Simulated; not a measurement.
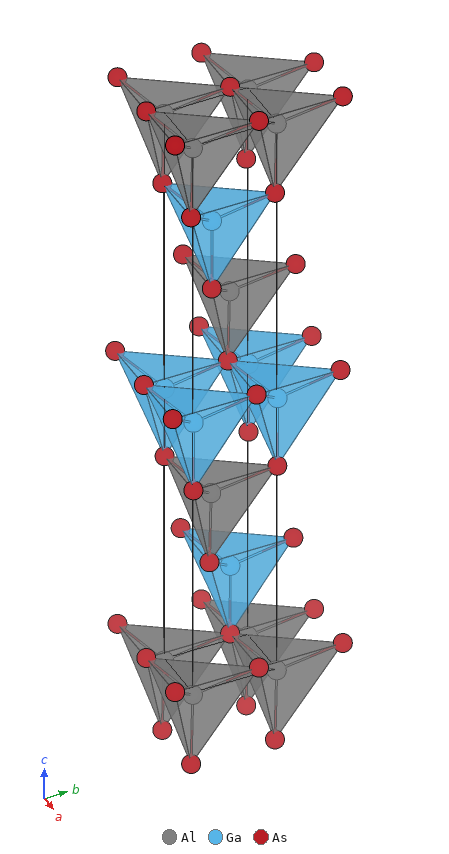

An orthographic polyhedral view of the structure, from a general direction. The parallelepiped is the drawn cell (a repeat of the simulation cell). Some atoms of the next cells are drawn as well.

AlGaAs2, a = 4.01 Å, b = 4.01 Å, c = 19.64 Å, α = 90.00°, β = 90.00°, γ = 120.00°.

Computed with an electronic-structure code, DFT r2SCAN, scalar-relativistic, plane waves, PAW. Settings: a kinetic-energy cutoff of 500 eV, k-points about 0.15 Å⁻¹ apart, Gaussian smearing of 0.05 eV, no spin polarisation.

### What is the electronic character?

A semiconductor at this level, with a gap of 1.17 eV on the k-mesh (the true edges may lie between mesh points, so the gap can be somewhat smaller).

### Which way would the volume go on relaxing?

The computed pressure is 0.3 GPa (compressed: it would expand).

The structure comes from a structure listed in the Materials Project. The cell was then strained or its atoms displaced on purpose. It went into a calculation with the program.

At this level of theory the cell isn't at rest (force components up to 0.8 eV/Å), so its distances can differ from those at equilibrium, the more so the softer the solid.

Cost: the r2SCAN single point behind this (4 atoms in its input) needed 5.3 min of wall time on 2 threads of Intel Xeon at 2.5 GHz (Skylake/Cascade Lake), with a peak memory of 2.2 GiB. The host was shared, so the time is rough. The program was a development build.
